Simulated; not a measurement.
# Se: a changed input and its effect

System: Se (1 atom in the cell).
Method of run 1: DFT r2SCAN, scalar-relativistic, plane waves, PAW, no spin polarisation.

The structure derives from a Materials Project entry. Text and figures count atoms from 1; the logs count them from 0 in places.

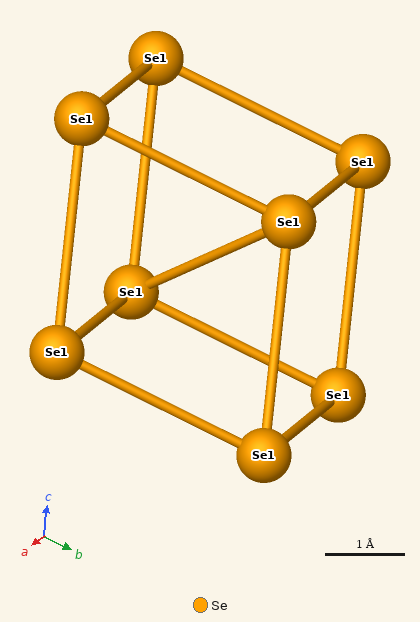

Figure 1. The structure (ball-and-stick view of the cell of the calculation, seen slightly off an axis; atoms are numbered from 1 in the order of the input). An atom can appear more than once, as a periodic image. Near neighbours in the periodic cell (some may lie outside the picture): Se has 8 Se at 3.00 Å.

**Input, run 1**
```yaml
crystal:
  lattice:
    - [-1.7341975743, 1.7341975743, 1.7341975743]
    - [1.7341975743, -1.7341975743, 1.7341975743]
    - [1.7341975743, 1.7341975743, -1.7341975743]
  atoms:
    - { symbol: Se, position: [0.0, 0.0, 0.0] }
basis:
  ecutwfc: 500
kpoints:
  mp_grid: { grid: [18, 18, 18] }
hamiltonian:
  xc: r2scan
scf:
  occupations: { method: gaussian, width: 0.1 }
output:
  forces: true
  stress: true
  eigenvalues: true
```

Launched with:
```bash
dft run input.yaml --threads 1 --pin off --max-ram 2560MiB --backend cpu --events-out ev --progress --plain --runs-dir out
```

Hardware: 1 thread of Arm Neoverse V1, 24 GiB of memory available, shared host.

**Output, shortened to warnings, some set-up lines, iterations and results (run 1)**
```
Basis set: ecut = 500 eV, 531 PW (Γ), exchange–correlation on 96×96×96 points (64 copies of the dense FFT grid, shifted against one another)
Symmetry: 48 space group operations
k-points: 195 of 5832
Initial density: superposition of atomic densities (neutral atoms: chi_scale 0, normalization atom), corrected by the library's trained network
[...]
SCF iter   1: F=—  HF=-5477.400437 eV  |F-HF|=—  |Δ(HF+E_count)|=         —  Δρ=2.72e-3  dr2=1.15e-3  dr2_τ=9.51e-4  ethr=1.77e-3  ⟨swp⟩=5.0  Hψ=13616  notcnv=0
SCF iter   2: F=—  HF=-5477.408995 eV  |F-HF|=—  |Δ(HF+E_count)|=   8.56e-3  Δρ=2.16e-3  dr2=7.06e-4  dr2_τ=1.43e-5  ethr=7.17e-6  ⟨swp⟩=2.0  Hψ=6204  notcnv=0  defer=36
SCF iter   3: F=—  HF=-5477.409533 eV  |F-HF|=—  |Δ(HF+E_count)|=   5.38e-4  Δρ=1.06e-3  dr2=1.88e-4  dr2_τ=4.01e-6  ethr=4.41e-6  ⟨swp⟩=1.8  Hψ=2817  notcnv=0  defer=36
SCF iter   4: F=—  HF=-5477.409670 eV  |F-HF|=—  |Δ(HF+E_count)|=   1.37e-4  Δρ=1.28e-4  dr2=2.89e-6  dr2_τ=6.31e-8  ethr=1.17e-6  ⟨swp⟩=2.0  Hψ=2894  notcnv=0  defer=36
SCF iter   5: F=—  HF=-5477.409672 eV  |F-HF|=—  |Δ(HF+E_count)|=   2.51e-6  Δρ=2.34e-5  dr2=8.65e-8  dr2_τ=1.11e-9  ethr=1.80e-8  ⟨swp⟩=2.8  Hψ=3830  notcnv=0  defer=36
SCF iter   6: F=-5477.409672 eV  HF=-5477.409672 eV  |F-HF|=2.50e-9  |Δ(HF+E_count)|=   3.13e-9  Δρ=4.64e-6  dr2=2.60e-9  dr2_τ=7.99e-11  ethr=5.40e-10  ⟨swp⟩=2.9  Hψ=8622  …
SCF 1 converged in 6 iterations: F = -5477.409672 eV  dr2 = 2.60e-9
SCF converged after 6 iterations
Free energy (F): -5477.409672 eV
Harris-Foulkes:  -5477.409672 eV  (|F-HF|=2.50e-9)
Internal energy: -5477.406461 eV  (E = F + TS)
E sigma→0 (E₀):  -5477.408067 eV
Entropy (-TS):   -0.003211 eV (-3.211 meV/atom)
Fermi energy:    10.553820 eV
--- Per-component energies (eV) ---
  E_band       = -364.057555
  E_kinetic    = 116.343118
  E_local      = -2090.271448  (includes V_loc(G=0)·N_el)
  E_nonlocal   = -593.580976
  E_hartree    = 1048.912395
  E_xc         = -96.985703
  E_vxc        = -104.195766  (∫ρ·V_xc dr)
  E_paw        = -1926.118343  (= ΣΔE_a)
  E_vpaw       = 204.589375  (= ΣTr[D̂ρ^β])
  E_aug_tail   = -0.000204  (compensation charges beyond the density's cutoff)
  E_vtau       = 5.234109  (kinetic-family band-sum trace: ∫τ·v_τ [+ j·A + Jᵃ·Aᵃ] dr)
  E_ewald      = -1933.940530
  E_core_change = -1.764770  (= ΣΔE_core)
  E_smearing   = -0.003211  (= −TS)
  E_closure    = -0.000000  (closes the sum)
  Σ components = -5477.409672   (vs F -5477.409672, Δ=0.00e0)
--- Forces (eV/Å), atoms counted from 1 ---
  atom   1  Se    -0.00000000     0.00000000    -0.00000000
  max |Σ_I F_I| component: 1.54e-32 eV/Å
--- Stress (GPa, compression-positive) ---
       -2.123675      -0.000000      -0.000000
       -0.000000      -2.123675      -0.000000
       -0.000000      -0.000000      -2.123675
  P = ⅓ Tr σ = -2.1237 GPa (-21.237 kbar)
```

For run 2 the input was changed thus:
```diff
-  mp_grid: { grid: [18, 18, 18] }
+  mp_grid: { grid: [18, 18, 18], shift: [0.5, 0.5, 0.5] }
+  dispersion: d4
```

Predict how the results change.

The total energies belong to different models, so their difference says nothing on which is more stable or more accurate. The pressure goes from −2.12 to −3.19 GPa. The number of SCF iterations is the same. The irreducible k-points go from 195 to 190.

**Output, shortened to warnings, some set-up lines, iterations and results (run 2)**
```
Basis set: ecut = 500 eV, 531 PW (Γ), exchange–correlation on 96×96×96 points (64 copies of the dense FFT grid, shifted against one another)
Symmetry: 48 space group operations
k-points: 190 of 5832
Initial density: superposition of atomic densities (neutral atoms: chi_scale 0, normalization atom), corrected by the library's trained network
[...]
SCF iter   1: F=—  HF=-5477.554725 eV  |F-HF|=—  |Δ(HF+E_count)|=         —  Δρ=2.59e-3  dr2=1.03e-3  dr2_τ=9.53e-4  ethr=1.77e-3  ⟨swp⟩=5.1  Hψ=13360  notcnv=0
SCF iter   2: F=—  HF=-5477.562971 eV  |F-HF|=—  |Δ(HF+E_count)|=   8.25e-3  Δρ=2.07e-3  dr2=6.36e-4  dr2_τ=1.34e-5  ethr=6.41e-6  ⟨swp⟩=2.0  Hψ=6048  notcnv=0  defer=32
SCF iter   3: F=—  HF=-5477.563464 eV  |F-HF|=—  |Δ(HF+E_count)|=   4.94e-4  Δρ=1.03e-3  dr2=1.74e-4  dr2_τ=3.86e-6  ethr=3.98e-6  ⟨swp⟩=1.8  Hψ=2751  notcnv=0  defer=32
SCF iter   4: F=—  HF=-5477.563593 eV  |F-HF|=—  |Δ(HF+E_count)|=   1.29e-4  Δρ=1.27e-4  dr2=2.94e-6  dr2_τ=6.14e-8  ethr=1.09e-6  ⟨swp⟩=2.0  Hψ=2823  notcnv=0  defer=32
SCF iter   5: F=—  HF=-5477.563595 eV  |F-HF|=—  |Δ(HF+E_count)|=   1.97e-6  Δρ=2.29e-5  dr2=7.96e-8  dr2_τ=9.83e-10  ethr=1.84e-8  ⟨swp⟩=3.0  Hψ=3803  notcnv=0  defer=32
SCF iter   6: F=-5477.563595 eV  HF=-5477.563595 eV  |F-HF|=1.22e-9  |Δ(HF+E_count)|=   2.52e-9  Δρ=4.39e-6  dr2=2.19e-9  dr2_τ=5.83e-11  ethr=4.97e-10  ⟨swp⟩=3.2  Hψ=8431  …
SCF 1 converged in 6 iterations: F = -5477.563595 eV  dr2 = 2.19e-9
SCF converged after 6 iterations
Free energy (F): -5477.563595 eV
Harris-Foulkes:  -5477.563595 eV  (|F-HF|=1.22e-9)
Internal energy: -5477.558488 eV  (E = F + TS)
E sigma→0 (E₀):  -5477.561042 eV
Entropy (-TS):   -0.005107 eV (-5.107 meV/atom)
Fermi energy:    10.452274 eV
--- Per-component energies (eV) ---
  E_band       = -364.057320
  E_kinetic    = 116.344177
  E_local      = -2090.256546  (includes V_loc(G=0)·N_el)
  E_nonlocal   = -593.578194
  E_hartree    = 1048.901167
  E_xc         = -96.983523
  E_vxc        = -104.194783  (∫ρ·V_xc dr)
  E_paw        = -1926.116386  (= ΣΔE_a)
  E_vpaw       = 204.591339  (= ΣTr[D̂ρ^β])
  E_aug_tail   = -0.000204  (compensation charges beyond the density's cutoff)
  E_vtau       = 5.235462  (kinetic-family band-sum trace: ∫τ·v_τ [+ j·A + Jᵃ·Aᵃ] dr)
  E_ewald      = -1933.940530
  E_disp       = -0.163680  (pairwise vdW)
  E_core_change = -1.764770  (= ΣΔE_core)
  E_smearing   = -0.005107  (= −TS)
  E_closure    = 0.000000  (closes the sum)
  Σ components = -5477.563595   (vs F -5477.563595, Δ=0.00e0)
--- Forces (eV/Å), atoms counted from 1 ---
  atom   1  Se    -0.00000000     0.00000000    -0.00000000
  max |Σ_I F_I| component: 2.05e-32 eV/Å
--- Stress (GPa, compression-positive) ---
       -3.187303       0.000000      -0.000000
       -0.000000      -3.187303      -0.000000
        0.000000       0.000000      -3.187303
  P = ⅓ Tr σ = -3.1873 GPa (-31.873 kbar)
```

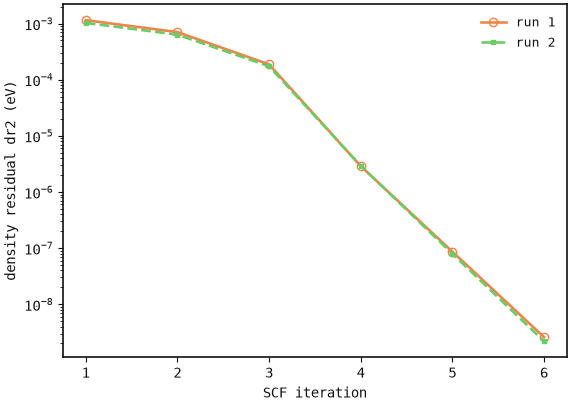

Figure 2. Convergence of the two runs: density residual dr2 against the SCF iteration. Run 1 takes 6 iterations in all, and run 2 takes 6.

**The two runs side by side**

```csv
quantity,run 1,run 2
outcome,converged,converged
free energy per atom (eV),−5477.4097,−5477.5636
"energy per atom, smearing taken to zero (eV)",−5477.4081,−5477.5610
gap on the mesh (eV),0.00,0.00
pressure (GPa),−2.12,−3.19
largest force (eV/Å),0.000,0.000
SCF iterations,6,6
irreducible k-points,195,190
plane waves at Γ,531,531
wall time (shared host),6.1 s,6 s
```
